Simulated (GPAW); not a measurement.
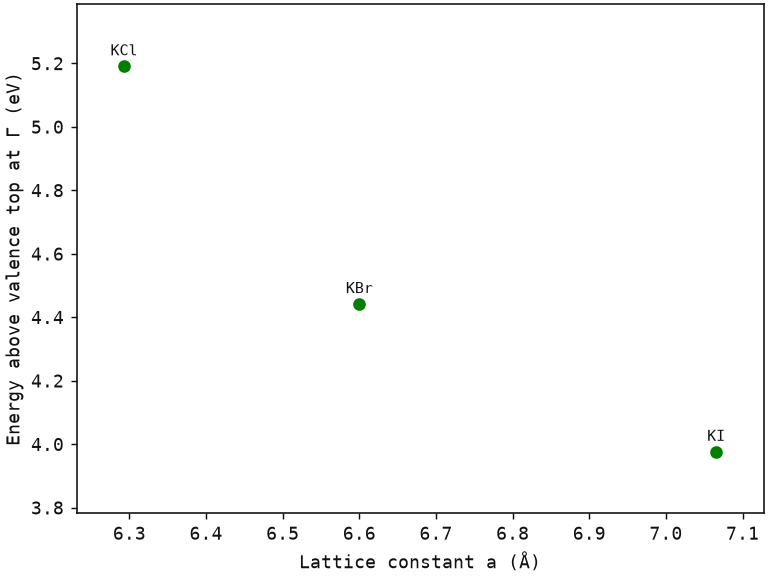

Lowest conduction level at Γ, counted from the valence-band top at Γ, for three rocksalt crystals against the lattice constant, each in its database cell. All by GPAW with PBE, without spin-orbit coupling, no moments; potentials: GPAW PAW data sets (gpaw-data 1.2.1).

> How does the value at Γ change from Cl to I?

KCl 5.19, KBr 4.44 and KI 3.98 eV: it falls at each step to the heavier element.

| compound | a (Å) | k mesh | Γ (eV) |
| --- | --- | --- | --- |
| KCl | 6.293 | 7×7×7 | 5.19 |
| KBr | 6.600 | 7×7×7 | 4.44 |
| KI | 7.066 | 5×5×5 | 3.98 |

LDA, GGA and most meta-GGA functionals understate gaps. Spin-orbit coupling is left out, which matters for I and Br. The cells aren't all at rest for this functional, so they lie at different pressures.

Timing: 3 timed runs behind this (PBE band structure; inputs of 2 atoms) took 51 s to 5.2 min of wall time each, on one thread of various Arm Neoverse and Intel Xeon processors. The hosts were shared with other jobs, which can slow a run.
